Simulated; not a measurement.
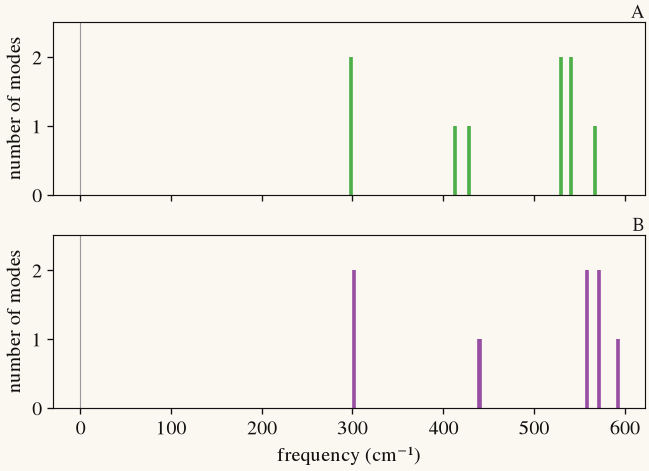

The figure compares two calculations of the zone-centre optical phonon frequencies (the three acoustic modes are left out). The first is for MgO, space group P6_3/mmc (No. 194).

Starting cell:
```xyz
4
Lattice="3.3902 0.0000 0.0000 -1.6951 2.9360 0.0000 0.0000 0.0000 4.0747" Properties=species:S:1:pos:R:3 pbc="T T T"
Mg    1.6951    0.9787    3.0560
Mg    0.0000    1.9574    1.0187
O     1.6951    0.9787    1.0187
O     0.0000    1.9574    3.0560
```

Method: harmonic phonon frequencies at the zone centre with atoms at rest in the given cell, without the long-range term of polar modes, the three translations left out, imaginary frequencies are negative; plane waves with PAW datasets, Γ-centred k mesh. Level: LDA, no spin polarisation.

- wave cutoff: 420 eV
- k mesh: 12×12×6
- occupations: fixed
- pressure: 8 GPa
- phonon method: linear response

In the second, the cell is expanded by 3.1 % in volume, to 10.45 Å³/atom, with shape and atoms relaxed (pressure 3 GPa against 8).

> Which of A and B is the second calculation, and what did the change do?

A. The highest mode falls from 592.5 to 567.5 cm⁻¹ (−4.2 %) and the lowest optical mode falls from 301.4 to 298.0 cm⁻¹ (−1.1 %). The shift of the highest mode amounts to a Grüneisen parameter of 1.41.

Run times: of two timed runs behind this (LDA phonon), the shorter took 2.1 min of wall time and the longer 2.2 min, on one thread of Intel Xeon Platinum 8488C (Sapphire Rapids). Launch command: `dft run input.yaml --threads 1 --pin off --max-ram 3072MiB --backend cpu --events-out ev --progress --plain --runs-dir out`. The hosts were shared, so the times are rough. The program was a development build.
